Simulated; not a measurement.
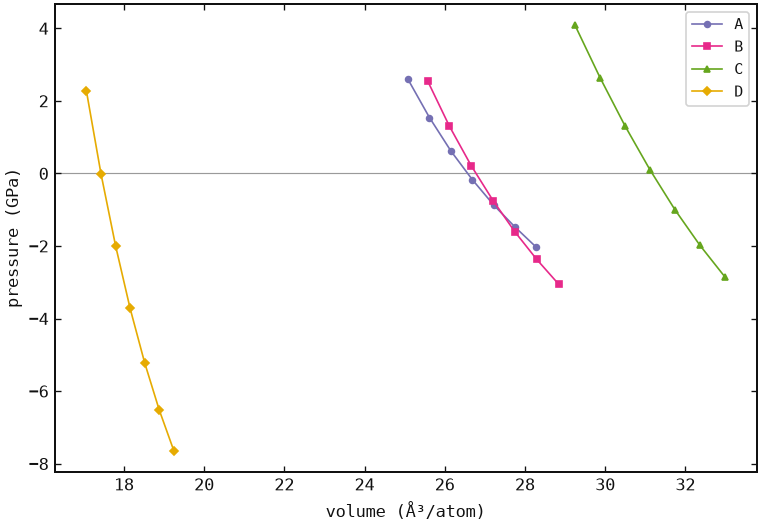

Plotted: pressure against volume, with one curve for each element, for Ag, Bi, In and Sn (all in space group Im-3m (No. 229)). The labels are replaced by letters.

Method: all-electron LAPW DFT, no spin polarisation; energies at scaled volumes of the given cell, shape and fractions fixed, counted from the fit's minimum, third-order Birch-Murnaghan fit. Level: r2SCAN.

- occupations: Fermi–Dirac
- smearing width: 0.05 eV
- potentials: all electron LAPW, scalar relativistic

> Which letter stands for which compound?

A: In; B: Sn; C: Bi; D: Ag.

Limits of the calculation: spin-orbit coupling left out, heavy elements (Bi).

Cost: 4 timed runs behind this (r2SCAN equation of state) took 22 to 36 s of wall time each, on one thread of AMD EPYC 7R13 (Zen 3) or Arm Neoverse V1. The hosts were shared, so the times are rough. The program was a development build.
